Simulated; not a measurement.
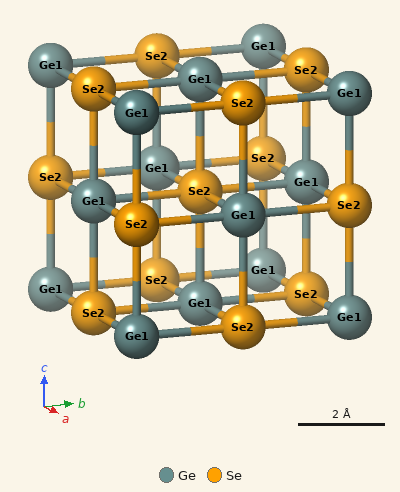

**Figure 1.** The structure as given in the input (ball-and-stick view of the cell 4 times as large as that of the calculation, set on its symmetry axes, seen slightly off an axis; atoms are numbered from 1 in the order of the input). Near neighbours in the crystal (not all of them lie inside the picture): Ge has 6 Se at 2.70 Å; Se has 6 Ge at 2.70 Å.

Single-point calculation of GeSe

- system: GeSe (Fm-3m, 2 atoms in the cell)
- method: DFT, LDA, dispersion d3bj, plane waves, PAW, no spin polarisation

The structure derives from a Materials Project entry. Figures and captions count atoms from 1; the log counts them from 0 in places.

### Input
```yaml
crystal:
  lattice:
    - [0.0, 2.6985464173, 2.6985464173]
    - [2.6985464173, 0.0, 2.6985464173]
    - [2.6985464173, 2.6985464173, 0.0]
  atoms:
    - { symbol: Ge, position: [0.0, 0.0, 0.0] }
    - { symbol: Se, position: [0.5, 0.5, 0.5] }
kpoints:
  mp_grid: { grid: [12, 12, 12] }
hamiltonian:
  xc: lda
  dispersion: d3bj
scf:
  occupations: { method: fixed }
output:
  forces: true
  eigenvalues: true
  stress: true
```

Machine: 1 thread of Intel Xeon @ 2.50GHz (Skylake/Cascade Lake), 32 GiB of memory available, shared host.

Launched with:
```bash
dft run input.yaml --threads 1 --pin off --max-ram 3072MiB --backend cpu --events-out ev --progress --plain --runs-dir out
```

### Output
```
Warning: the engine holds no damping parameters fitted to this dispersion correction and functional, so the run takes those fitted to pbe (hamiltonian.dispersion, under Limitations)
Engine: dft, x86_64-unknown-linux-gnu
Pseudopotentials: kind: paw
Pseudopotential: Ge, paw, valence charge 14, recommended cutoff 420 eV (normal), Ge.paw
Pseudopotential: Se, paw, valence charge 16, recommended cutoff 420 eV (normal), Se.paw
Functional definition: SPW92
  exchange = slater_x
  correlation = pw_c
Crystal: 2 atoms, lattice volume = 39.302 Å³
Basis set: ecut = 420 eV, 749 PW (Γ)
Bands: 19, of which v1, the nominal top of the filled ones, is band 15 counted from 1 (14 counted from 0)
Symmetry: 48 space group operations
Space group: Fm-3m (ITA 225), of the structure as read, at distance tolerance 3.4e-5 Å
k-points: 72 of 1728
Non-local potential: Ge, projectors of the file, l = 0: 2, l = 1: 2, l = 2: 3, l = 3: 1
Non-local potential: Se, projectors of the file, l = 0: 2, l = 1: 2, l = 2: 3, l = 3: 1
PAW form: soft (Blöchl's): semilocal exchange-correlation on the pseudo side does not see the compensation charge
PAW frozen core: Ge, regenerated for the run's functional, and the local potential with it (the file was generated under x = pbe(κ = 0.804, μ = 0.2195149727645171), c = pbe(β = 0.06672455060314922))
PAW frozen core: Se, regenerated for the run's functional, and the local potential with it (the file was generated under x = pbe(κ = 0.804, μ = 0.2195149727645171), c = pbe(β = 0.06672455060314922))
PAW one-centre angular grid: Ge, 590 points (default); XC on 64 Gauss nodes
PAW one-centre angular grid: Se, 590 points (default); XC on 64 Gauss nodes
Initial density: superposition of atomic densities (neutral atoms: chi_scale 0, normalization atom), corrected by the library's trained network
Initial wavefunctions: pseudopotential atomic-orbital guess
Functional: x = slater, c = lda
SCF iter   1: F=—  HF=-9600.196149 eV  |F-HF|=—  |Δ(HF+E_count)|=         —  Δρ=5.35e-3  dr2=4.64e-3  ethr=1.77e-3  ⟨swp⟩=4.2  Hψ=5412  notcnv=0  defer=81
preconditioner: auto → none  [insulator: Δε(μ)=0.421 eV  Ē_g=20.040 eV  n_scr=14 (ndim 8)  ℏωp=26.5 eV  f_vac=0.002  ε∞_Penn≈2.7]
SCF iter   2: F=—  HF=-9600.193647 eV  |F-HF|=—  |Δ(HF+E_count)|=   2.50e-3  Δρ=2.25e-3  dr2=8.25e-4  ethr=1.55e-5  ⟨swp⟩=3.0  Hψ=2776  notcnv=0  defer=140
SCF iter   3: F=—  HF=-9600.193424 eV  |F-HF|=—  |Δ(HF+E_count)|=   2.23e-4  Δρ=5.61e-4  dr2=1.36e-4  ethr=2.75e-6  ⟨swp⟩=2.1  Hψ=2593  notcnv=0  defer=139
SCF iter   4: F=—  HF=-9600.193374 eV  |F-HF|=—  |Δ(HF+E_count)|=   5.03e-5  Δρ=1.03e-4  dr2=3.06e-6  ethr=4.53e-7  ⟨swp⟩=3.0  Hψ=2568  notcnv=0  defer=105
SCF iter   5: F=—  HF=-9600.193373 eV  |F-HF|=—  |Δ(HF+E_count)|=   7.11e-7  Δρ=2.96e-5  dr2=1.81e-7  ethr=1.02e-8  ⟨swp⟩=2.0  Hψ=2012  notcnv=0
SCF iter   6: F=-9600.193373 eV  HF=-9600.193373 eV  |F-HF|=1.09e-7  |Δ(HF+E_count)|=   8.36e-8  Δρ=1.04e-5  dr2=2.87e-8  ethr=3.33e-10  ⟨swp⟩=5.3  Hψ=6396  notcnv=0
SCF 1 converged in 6 iterations: F = -9600.193373 eV  dr2 = 2.87e-8
  greatest PAW one-centre occupation: 1.000 electrons in one spin orbital (limit 2), on the Se atom at site 1 (counted from 0), in its partial waves of l = 2
SCF converged after 6 iterations
Free energy (F): -9600.193373 eV
Harris-Foulkes:  -9600.193373 eV  (|F-HF|=1.09e-7)
Internal energy: -9600.193373 eV  (E = F + TS)
E sigma→0 (E₀):  -9600.193373 eV
Fermi energy:    11.226374 eV
--- Per-component energies (eV) ---
  E_band       = -466.091146
  E_kinetic    = 232.148740
  E_local      = -4341.961051  (includes V_loc(G=0)·N_el)
  E_nonlocal   = -171.851827
  E_hartree    = 2037.423212
  E_xc         = -180.574029
  E_vxc        = -165.716946  (∫ρ·V_xc dr)
  E_paw        = -3762.887109  (= ΣΔE_a)
  E_vpaw       = -93.543376  (= ΣTr[D̂ρ^β])
  E_aug_tail   = -0.000345  (compensation charges beyond the density's cutoff)
  E_ewald      = -3415.832228
  E_disp       = -0.784426  (pairwise vdW)
  E_core_change = 4.125688  (= ΣΔE_core)
  E_smearing   = -0.000000  (= −TS)
  E_closure    = -0.000000  (closes the sum)
  Σ components = -9600.193373   (vs F -9600.193373, Δ=0.00e0)
--- Forces (eV/Å), atoms counted from 1 ---
  atom   1  Ge     0.00000000    -0.00000000     0.00000000
  atom   2  Se     0.00000000    -0.00000000    -0.00000000
  max |Σ_I F_I| component: 1.81e-29 eV/Å
--- Stress (GPa, compression-positive) ---
        2.075680      -0.000000      -0.000000
       -0.000000       2.075680       0.000000
        0.000000       0.000000       2.075680
  P = ⅓ Tr σ = 2.0757 GPa (20.757 kbar)
--- Band table (eV; the first three rows and the last of 72) ---
  k-point 0: bands = ["-37.2505", "-37.2505", "-37.2475", "-37.2475", "-37.2475", "-13.9329", "-13.9329", "-13.9257", "-13.9257", "-13.9257", "-4.6717", "6.2684", "8.6690", "8.6690", "8.6690", "15.7219", "15.7219", "15.7219", "17.0801"]
  k-point 1: bands = ["-37.2505", "-37.2505", "-37.2475", "-37.2474", "-37.2474", "-13.9331", "-13.9331", "-13.9256", "-13.9253", "-13.9253", "-4.5901", "5.6993", "8.6698", "8.6698", "9.0863", "15.2151", "15.2151", "15.2794", "17.0892"]
  k-point 2: bands = ["-37.2505", "-37.2505", "-37.2474", "-37.2474", "-37.2474", "-13.9340", "-13.9340", "-13.9254", "-13.9240", "-13.9240", "-4.3503", "4.5711", "8.6807", "8.6807", "9.7675", "14.2388", "14.2388", "14.4110", "17.2278"]
  k-point 71: bands = ["-37.2506", "-37.2503", "-37.2472", "-37.2472", "-37.2467", "-13.9465", "-13.9328", "-13.9223", "-13.9223", "-13.9140", "-2.2546", "2.4337", "4.9490", "4.9490", "10.3942", "12.4184", "17.0070", "17.0070", "19.0137"]
```

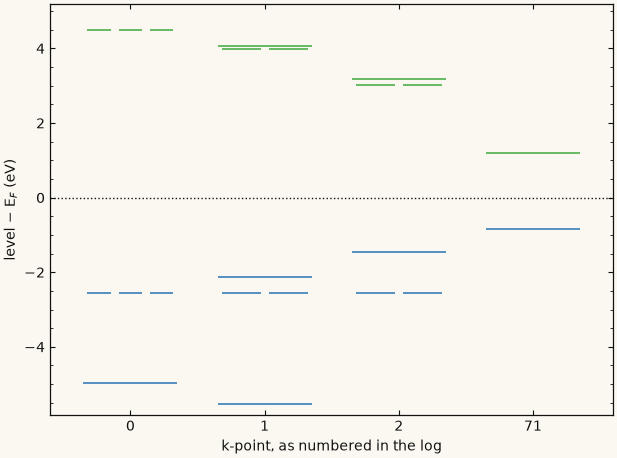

**Figure 2.** Kohn–Sham levels near the Fermi level (dotted) at the few k-points that the log prints; levels within 0.02 eV of each other stand side by side. Among these points the highest filled and lowest empty levels are 2.02 eV apart; the gap on the full mesh, 0.42 eV, has an edge at a point that isn't printed.

### Results in brief

```json
{"quantity": "outcome", "value": "converged"}
{"quantity": "space group (tolerance 0.01 Å)", "value": "Fm-3m (225)"}
{"quantity": "electrons treated", "value": "30"}
{"quantity": "free energy", "value": "−9600.1934 eV"}
{"quantity": "Fermi energy", "value": "11.226 eV"}
{"quantity": "gap on the k-point mesh", "value": "0.42 eV"}
{"quantity": "pressure", "value": "2.08 GPa"}
{"quantity": "largest force (length of the vector)", "value": "under 0.001 eV/Å"}
{"quantity": "wall time", "value": "3 s"}
{"quantity": "peak memory", "value": "0.4 GiB"}
```

### Notes

Settings chosen away from the usual ones: hamiltonian.xc set to lda (from pbe); basis.ecutwfc removed. Notes on the run: the dispersion correction has no parameters fitted for this combination and takes those fitted for PBE.
